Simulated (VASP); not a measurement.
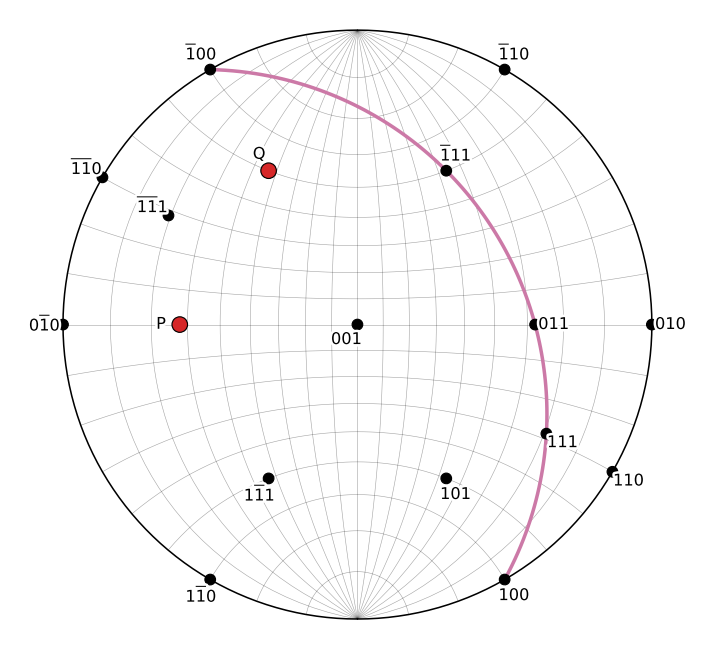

Crystal: AlAs, a cell listed in the Materials Project, as set up for an electronic-structure calculation. Stereographic projection of plane normals (upper hemisphere) centred on (0 0 1). Symmetry computed with spglib at a tolerance of 0.002 Å; standard conventional cell.

a = 4.002 Å, b = 4.002 Å, c = 6.578 Å, α = 90.00°, β = 90.00°, γ = 120.00°.

> Index the poles marked P, Q.

P is (0 −1 1), in four indices (0 −1 1 1), 62.2° from the centre; Q is (−1 0 1), in four indices (−1 0 1 1), 62.2° from the centre.

> Which zone does the coloured great circle trace?

The zone [0 1 −1]: its poles satisfy k − l = 0.

> What is the angle between the normals of (−1 −1 1) and (−1 1 0), and what are their d_hkl = 1/|g|?

90.0°; d = 1.915 Å and 3.466 Å.

Timing: the PBE single point behind this (4 atoms in its input) took 23 s of wall time on one MPI rank of AMD EPYC 9R45 (Zen 5). Launch command: `mpirun -np 1 vasp_std > vasp.out`. The host was shared with other jobs, which can slow a run.
